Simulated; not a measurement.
SrGa$_{15}$O$_{24}$ (cell with a defect)

```
Sr Ga O
1.0
     4.75827   -1.52366    5.64779
     6.13871    4.57098    0.00364
    -1.38044    6.09464    5.64415
Sr Ga O
1 15 24
Cartesian
  8.0032 7.6303 9.7875
  3.2774 6.0333 3.8580
  3.2154 0.0634 3.8464
  3.2673 3.0565 3.8489
  6.2639 3.0326 7.4196
  1.5462 1.5472 1.7594
  6.3049 6.0915 7.4409
  6.2413 9.1303 7.4103
  4.7571 4.6581 1.2246
  3.3863 7.5218 6.8582
  3.3510 1.5125 6.7827
  3.3270 4.5709 6.7889
  6.0656 1.5188 4.4627
  4.9369 4.6192 10.1399
  6.1612 4.5764 4.4708
  6.3249 7.5726 4.5170
  -0.6314 4.5633 4.1736
  5.1863 6.1272 4.2477
  3.7578 6.0407 9.8798
  5.1583 3.0759 4.1386
  4.3370 3.0459 7.1048
  5.7886 6.1409 1.4983
  4.4087 6.0270 7.1064
  4.3002 9.1431 6.8097
  3.4238 4.5474 2.4911
  3.4378 1.5414 2.4914
  8.1701 5.9249 8.0577
  1.9850 4.7516 8.0459
  5.8735 7.6452 8.6851
  6.1558 4.5662 8.7623
  7.4474 4.5951 3.1449
  1.4120 3.0179 3.1157
  6.7365 7.5931 6.2974
  6.5781 4.5446 6.2496
  0.4337 6.1089 6.2945
  6.6561 1.5408 6.2130
  2.8653 4.5133 5.0161
  2.8853 1.5886 5.0123
  2.6350 7.2130 5.2159
  8.7615 3.4664 5.2404
```

Spin-polarised.

All numbers below come from an electronic-structure code, DFT PBEsol, scalar-relativistic, plane waves, PAW.

The density is the valence pseudo-density of a PAW calculation; it isn't the true density close to the nuclei.

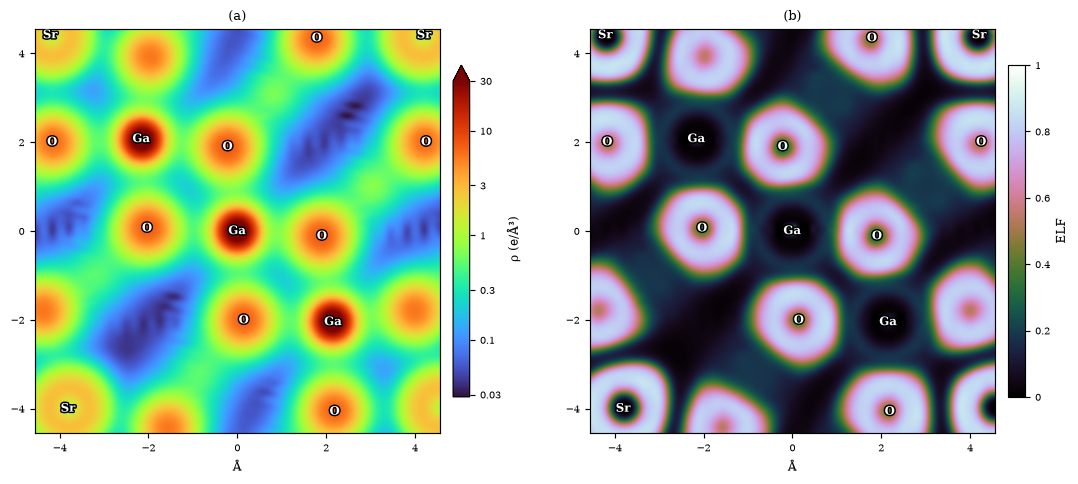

Figure 1. (a) valence electron density; (b) electron localisation function on the (110) plane of the calculation cell.

> What do the fields say about this system?

The section cuts through Sr, Ga and O sites.
Atoms just off the plane (Ga, 0.8 Å away and O, 0.3 Å away) can leave unmarked features too.
Ga–O (1.91 Å): the density is about 0.74 e/Å³ at the midpoint; the ELF peaks at about 0.85 in the valence shell of O, 0.6 Å from its nucleus, and is about 0.35 at the midpoint.
Ga–O (1.95 Å): ρ is about 0.66 e/Å³ halfway; the ELF peaks at about 0.85 in the valence shell of O, 0.6 Å from its nucleus, and is about 0.35 at the midpoint.
Ga–O (2.02 Å): ρ at the midpoint is about 0.57 e/Å³; the ELF peaks at about 0.85 in the valence shell of O, 0.6 Å from its nucleus, and is about 0.30 at the midpoint (no localised pair shows between them).

Between the atoms the lowest density in this plane is 0.03 e/Å³.
The features right at Sr lie inside the PAW spheres, where the map follows smoothed inner orbitals and isn't to be read closely.

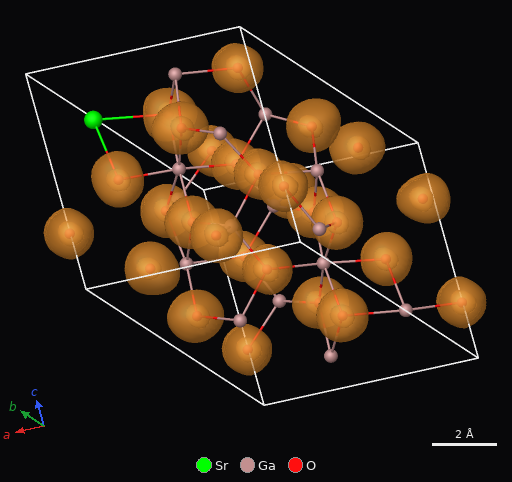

Figure 2. Isosurface of the ELF at 0.7 (orange), seen at an oblique angle. Core shells and regions of very low density are left out. Sticks mark near contacts.

> What do the ELF domains correspond to?

The ELF exceeds this value in 24 regions wrapped around O (the valence shell of each), counted in one cell of 40 atoms. Regions shared between cells count once.


Ga–O (1.80 Å): the ELF peaks at about 0.80 in the valence shell of O, 0.6 Å from its nucleus, and is about 0.40 at the midpoint. Sr–O (2.26 Å): the ELF peaks at about 0.85 in the valence shell of O, 0.6 Å from its nucleus, and drops to about 0.15 between the two atoms: a largely ionic contact.

The PBEsol relaxation behind this (40 atoms in its input) took 5.6 min of wall time on 8 threads of Arm Neoverse V1, with a peak memory of 3.5 GiB. Launch command: `dft run input.yaml --threads 8 --pin off --max-ram 16384MiB --backend cpu --events-out ev --progress --plain --runs-dir out`. The host was shared, and the program was a development build.
